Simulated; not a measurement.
Geometry relaxation, with input and output: SnO (part 2 of 2)

SnO (slab, 4 atoms in the cell); DFT PBE+D3(BJ), scalar-relativistic, plane waves, PAW, no spin polarisation; cutoff 420 eV, 6×6×1 k-mesh, Gaussian smearing of 0.02 eV. The structure derives from an entry of the Crystallography Open Database. It belongs to a series of runs on one base structure; here: strain along y +0.050, atoms relaxed.

Geometry of the input (Å; fractional positions):
```
3.8207  0.0000  0.0000
-0.0000  4.0117  0.0000
0.0000  0.0000  30.6344
Sn 0.9999  0.9999  0.4614
O  0.9999  0.4999  0.5000
O  0.4999  0.9999  0.5000
Sn 0.4998  0.4998  0.5386
```

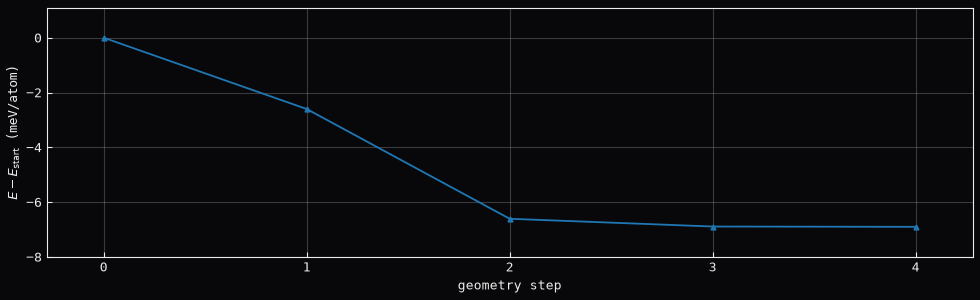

**Figure 1.** Progress of the relaxation, step by step (the first geometry is step 0 here and step 1 in the log).

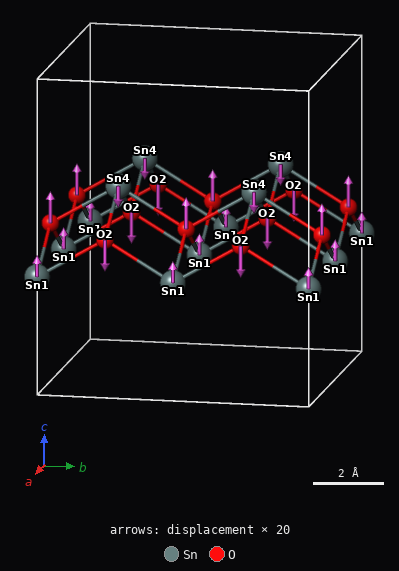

**Figure 2.** The starting structure with the displacements as pink arrows, magnified 20 times (ball-and-stick view of the 2 × 2 repeat of the cell, with the vacuum cut short, seen slightly off an axis). The largest moves, 0.048 Å, are those of O2 and O3. Largest moves by element: O 0.048 Å, Sn 0.033 Å. The cell doesn't change. Among the contacts that change: O3–Sn4 2.328 → 2.289 Å, O2–Sn4 2.246 → 2.254 Å. Among the angles that change: Sn4–O3–Sn4 119.0° → 122.4°, O3–Sn4–O3 119.0° → 122.4°. The energy falls by 6.9 meV per atom in 4 geometry steps. The largest force component goes from 0.47 to under 0.0001 eV/Å. (Atoms are counted from 1 in the order of the input.)

```
NSCF: frozen V_eff on 41 k-points
WARN: The output density's exchange-correlation potential varies sharply where the density is thin. Do not read a vacuum level from v_tot or v_xc, or from such a field of the output density. On a cell that repeats whose density bears no net charge and no dipole along the vacuum's axis use v_es (v_loc + v_h of the components); under efield.dipole_correction with no amplitude use v_es + v_field, which holds any external_charges[].barrier, or the levels of the report's work_function block, which leave it out; under a non-zero efield.amplitude the vacuum is tilted and has no level; on a cell that repeats and bears such a dipole with no correction it is tilted too, and efield.dipole_correction with no amplitude gives each side of its ramp a level where efield: is served; in a cell that repeats whose density bears a net charge (total_charge, or a fill off its count) it is curved and has none; of a slab under crystal.periodic whose density bears no net charge use v_es, which has a level on each side, short of where the two are joined; of another it falls or rises all the way out and has none; of a slab beside external_charges read slab_vacuum_level instead, which it has where they leave it neutral. The grid or the basis barely resolves most such structure, and the values can differ between equally converged runs; as a rule a tighter scf.convergence.dr2_threshold does not remove it. Where the density itself ripples (under the LDA too) a higher basis.ecutwfc lessens it. The files hold the spikes' plane waves up to the density's cutoff. Files: v_tot_of_output_density and the like, and their columns of v_z.tsv (output.write_potential); v_xc_of_output_density and the like, and their columns of v_comp_z.tsv (output.write_potential_components). Measured: with its Gaussian average of σ = 0.25 Å subtracted twice, the exchange-correlation potential is over 0.1 eV at 18 of the grid points where the equally averaged density (valence and model cores) is under 1e-3 e/Å³, and 0.225 eV at the most among them, at an averaged density of 9.4e-4 e/Å³. The input density's (outcome.potential() and, of a run that writes arrays, v_tot and v_xc) is over 0.1 eV, so measured, at 23 points of its own thin density, 0.227 eV at the most. See output.write_potential in the manual, Limitations
SCF converged after 5 iterations
Free energy (F): -13183.772511 eV
Harris-Foulkes:  -13183.772511 eV  (|F-HF|=7.69e-10)
Internal energy: -13183.772511 eV  (E = F + TS)
E sigma→0 (E₀):  -13183.772511 eV
Fermi energy:    -3.847196 eV
--- Per-component energies (eV) ---
  E_band       = -737.759363
  E_kinetic    = 720.227552
  E_local      = -63395.327528  (includes V_loc(G=0)·N_el)
  E_nonlocal   = 31.408790
  E_hartree    = 31531.622619
  E_xc         = -912.061337
  E_vxc        = -379.024609  (∫ρ·V_xc dr)
  E_paw        = -8586.575194  (= ΣΔE_a)
  E_vpaw       = -778.300596  (= ΣTr[D̂ρ^β])
  E_aug_tail   = 0.004753  (compensation charges beyond the density's cutoff)
  E_ewald      = 27427.451150
  E_disp       = -0.523316  (pairwise vdW)
  E_smearing   = -0.000000  (= −TS)
  E_closure    = 0.000000  (closes the sum)
  Σ components = -13183.772511   (vs F -13183.772511, Δ=0.00e0)
--- Forces (eV/Å), atoms counted from 1 ---
  atom   1  Sn    -0.00000000    -0.00000000     0.00007780
  atom   2  O      0.00000000    -0.00000000    -0.00002233
  atom   3  O      0.00000000    -0.00000000     0.00002233
  atom   4  Sn     0.00000000     0.00000000    -0.00007780
  max |Σ_I F_I| component: 5.18e-26 eV/Å
--- 2D stress c σ (N/m, compression-positive) ---
       -1.644736      -0.000000       0.000000
       -0.000000      -1.634259       0.000000
        0.000000       0.000000       0.000000
  P = ½ c Tr σ = -1.6395 N/m
--- Band table (eV; the first three rows and the last of 16) ---
  k-point 0: bands = ["-25.8902", "-25.5587", "-25.5370", "-25.5357", "-25.5252", "-25.4983", "-25.4906", "-25.4738", "-25.4663", "-25.4589", "-23.6992", "-21.4890", "-11.9143", "-10.0253", "-9.7179", "-9.0329", "-7.3063", "-7.1080", "-7.0566", "-5.2764", "-2.4516", "-2.4341", "-0.1661", "-0.0800"]
  k-point 1: bands = ["-25.8745", "-25.5704", "-25.5382", "-25.5336", "-25.5297", "-25.5086", "-25.4920", "-25.4876", "-25.4660", "-25.4567", "-23.5308", "-21.6205", "-11.9099", "-9.9004", "-9.5660", "-9.4937", "-7.5255", "-7.3128", "-6.8631", "-5.2804", "-1.9724", "-1.9159", "-0.8831", "0.0793"]
  k-point 2: bands = ["-25.8307", "-25.6606", "-25.5427", "-25.5383", "-25.5251", "-25.5157", "-25.4805", "-25.4755", "-25.4675", "-25.4554", "-23.0960", "-21.9951", "-11.7801", "-10.4627", "-9.4625", "-9.1378", "-7.9778", "-7.8448", "-6.4821", "-5.4047", "-1.7822", "-1.4862", "-0.7349", "-0.3501"]
  k-point 15: bands = ["-25.8100", "-25.8100", "-25.5376", "-25.5376", "-25.5075", "-25.5075", "-25.4536", "-25.4536", "-25.4474", "-25.4474", "-22.2829", "-22.2829", "-12.6525", "-12.6525", "-8.9424", "-8.9424", "-6.4702", "-6.4702", "-6.0036", "-6.0036", "-2.2171", "-2.2171", "-0.0727", "-0.0727"]
--- Relaxed structure (5 steps of the walk, 5 accepted, 0 SCFs on fresh bases) ---
  F+E_penalty+E_count = -13183.77251116 eV   max|allowed force component| = 7.780e-5 eV/Å
  cell:  # Å, volume = 469.5413 Å³
    - [3.8206509064004877, 5.318669047632097e-6, 0.0]
    - [-5.584602499984478e-6, 4.011683451699519, 0.0]
    - [0.0, 0.0, 30.6344298628]
  atoms:
    - { symbol: Sn, position: [0.99985066345, 0.9998506634500001, 0.46247789221645796] }
    - { symbol: O, position: [0.9998506634500001, 0.49985066345, 0.498446791192339] }
    - { symbol: O, position: [0.49985066345, 0.99985066345, 0.5015532088076611] }
    - { symbol: Sn, position: [0.49985066345000007, 0.49985066344999995, 0.5375221077835421] }
```

**Trajectory as extended XYZ (Å, eV, eV/Å), 5 frames, from step=1 to step=5**
```
4
Lattice="3.8207 0.0000 0.0000 -0.0000 4.0117 0.0000 0.0000 0.0000 30.6344" Properties=species:S:1:pos:R:3:forces:R:3 step=1 energy=-13183.74490
Sn    3.8201    4.0111   14.1352    0.0000   0.0000   0.4669
O     3.8201    2.0052   15.3172    0.0000   0.0000  -0.2473
O     1.9097    4.0111   15.3172    0.0000   0.0000   0.2473
Sn    1.9098    2.0052   16.4992    0.0000   0.0000  -0.4669
4
Lattice="3.8207 0.0000 0.0000 -0.0000 4.0117 0.0000 0.0000 0.0000 30.6344" Properties=species:S:1:pos:R:3:forces:R:3 step=2 energy=-13183.75531
Sn    3.8201    4.0111   14.1998    0.0000   0.0000  -0.5292
O     3.8201    2.0052   15.2749    0.0000   0.0000  -0.0638
O     1.9097    4.0111   15.3596    0.0000   0.0000   0.0638
Sn    1.9098    2.0052   16.4347    0.0000   0.0000   0.5292
4
Lattice="3.8207 0.0000 0.0000 -0.0000 4.0117 0.0000 0.0000 0.0000 30.6344" Properties=species:S:1:pos:R:3:forces:R:3 step=3 energy=-13183.77133
Sn    3.8201    4.0111   14.1709    0.0000   0.0000  -0.0619
O     3.8201    2.0052   15.2819    0.0000   0.0000  -0.0804
O     1.9097    4.0111   15.3526    0.0000   0.0000   0.0804
Sn    1.9098    2.0052   16.4635    0.0000   0.0000   0.0619
4
Lattice="3.8207 0.0000 0.0000 -0.0000 4.0117 0.0000 0.0000 0.0000 30.6344" Properties=species:S:1:pos:R:3:forces:R:3 step=4 energy=-13183.77247
Sn    3.8201    4.0111   14.1687    0.0000   0.0000  -0.0175
O     3.8201    2.0052   15.2716    0.0000   0.0000  -0.0133
O     1.9097    4.0111   15.3628    0.0000   0.0000   0.0133
Sn    1.9098    2.0052   16.4657    0.0000   0.0000   0.0175
4
Lattice="3.8207 0.0000 0.0000 -0.0000 4.0117 0.0000 0.0000 0.0000 30.6344" Properties=species:S:1:pos:R:3:forces:R:3 step=5 energy=-13183.77251
Sn    3.8201    4.0111   14.1677    0.0000   0.0000   0.0001
O     3.8201    2.0052   15.2696    0.0000   0.0000   0.0000
O     1.9097    4.0111   15.3648    0.0000   0.0000   0.0000
Sn    1.9098    2.0052   16.4667    0.0000   0.0000  -0.0001
```

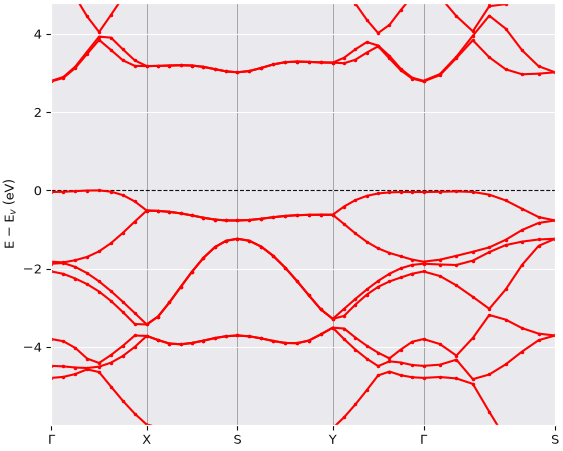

**Figure 3.** Band structure along Γ–X–S–Y–Γ–S, with energies from the valence-band top. There is a gap of 2.78 eV on this path.

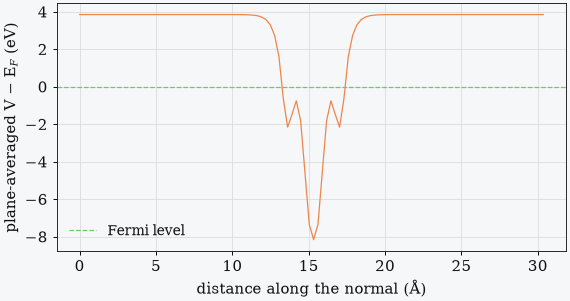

**Figure 4.** Plane average of the electrostatic potential energy of an electron across the cell, from the Fermi level. The vacuum level lies 3.85 eV above the Fermi level.

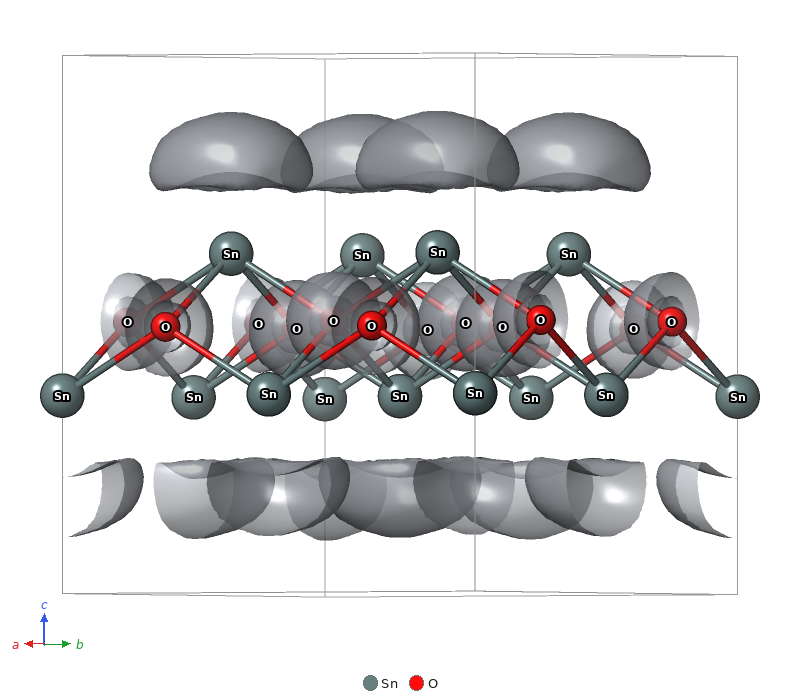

**Figure 5.** Isosurface of the ELF at 0.75 (grey), seen at an oblique angle. Core shells and regions of very low density are left out. Sticks mark near contacts. Values along some short contacts: Sn–O (2.25 Å): the ELF is about 0.20 at the midpoint. The fields are those of the smooth PAW valence density.

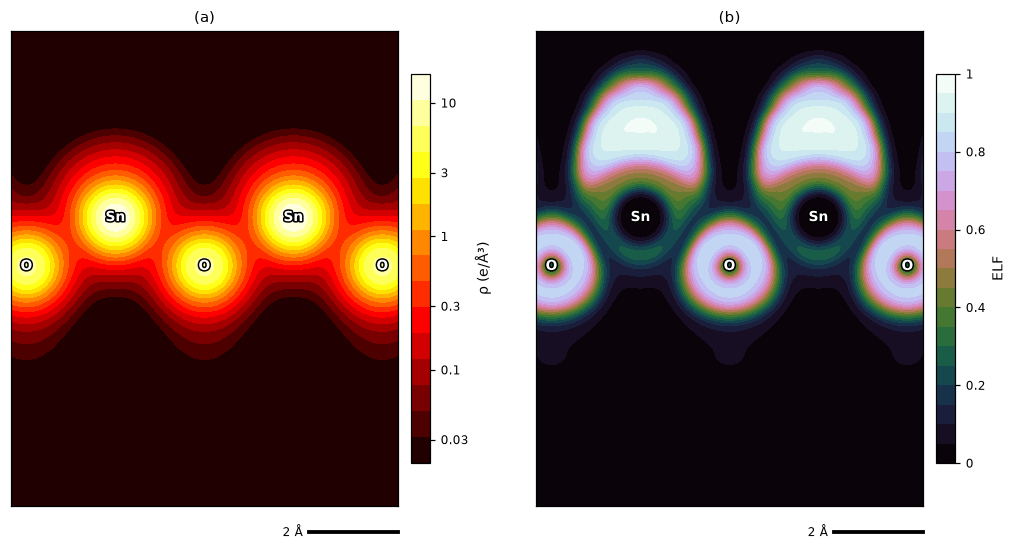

**Figure 6.** (a) valence charge density (pseudo); (b) ELF on the (100) plane of the calculation cell, a cut from vacuum to vacuum. Atoms in the plane: O and Sn. The density dies away to nearly zero in the vacuum.

**Summary**

```tsv
quantity	value
outcome	converged
electrons treated	40
free energy	−13183.7725 eV
vacuum level above the Fermi level, top face	3.85 eV
vacuum level above the Fermi level, bottom face	3.85 eV
Fermi energy	−3.847 eV
gap on the k-point mesh	2.79 eV
gap on the band path	2.78 eV
final volume	469.54 Å³
vacuum level above the Fermi level (upper face)	3.85 eV
largest force (length of the vector) at the end	under 0.001 eV/Å
wall time	14 s (CPU time 28 s)
peak memory	0.76 GiB
```

**Notes**

The program warns: the SCF threshold is looser than advised for the printed stress; the structure was made exactly symmetric; the exchange-correlation potential is rough where the density is thin.

Hardware: 2 threads of AMD EPYC 9R45 (Zen 5). The host was shared with other jobs. The program was a development build.
